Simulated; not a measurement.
Consider Cu2Se.

```yaml
crystal:
  lattice:
    - [0.00000, -2.89080, 2.89080]
    - [-2.89080, 2.89080, 0.00000]
    - [-5.95680, -5.95680, -5.95680]
  atoms:
    - { symbol: Cu, position: [0.33333, 0.66667, 0.91667] }
    - { symbol: Cu, position: [0.66667, 0.33333, 0.58333] }
    - { symbol: Cu, position: [0.00000, 0.00000, 0.25000] }
    - { symbol: Cu, position: [0.66667, 0.33333, 0.83333] }
    - { symbol: Cu, position: [0.00000, 0.00000, 0.50000] }
    - { symbol: Cu, position: [0.33333, 0.66667, 0.16667] }
    - { symbol: Se, position: [0.33333, 0.66667, 0.66667] }
    - { symbol: Se, position: [0.66667, 0.33333, 0.33333] }
    - { symbol: Se, position: [0.00000, 0.00000, 0.00000] }
```

Space group R3m; changed on purpose from its base cell (equal xy, yz and zx shear strains of +2 %, PAW files); computed pressure about −10 GPa in this cell; computed without spin polarisation.

These are results of DFT, LDA, PAW with the program's default frozen-core files, scalar-relativistic, not measurements.

Predict the valence pseudo-density and electron localisation function between the atoms.

Cu–Se (2.51 Å): ρ at the midpoint is about 0.39 e/Å³; the ELF is about 0.45 at the midpoint.
Cu–Se (2.58 Å): ρ is about 0.35 e/Å³ halfway; the ELF is about 0.40 at the midpoint.

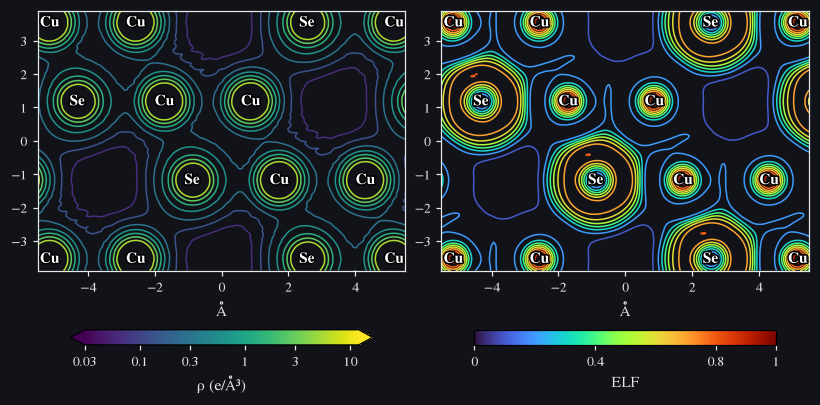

Computed valence pseudo-density and electron localisation function on the (110) plane of the conventional cell, in this order. 

The density is the valence pseudo-density of a PAW calculation; it isn't the true density close to the nuclei.

The run behind this (3 atoms in its input) took 19 s (wall time) on one thread of Intel Xeon 6975P-C (Granite Rapids), with a peak memory of 0.64 GiB. The command was `dft run input.yaml --threads 1 --pin off --max-ram 4096MiB --backend cpu --events-out ev --progress --plain --runs-dir out`. The host was shared, so the time is rough. The program was a development build.
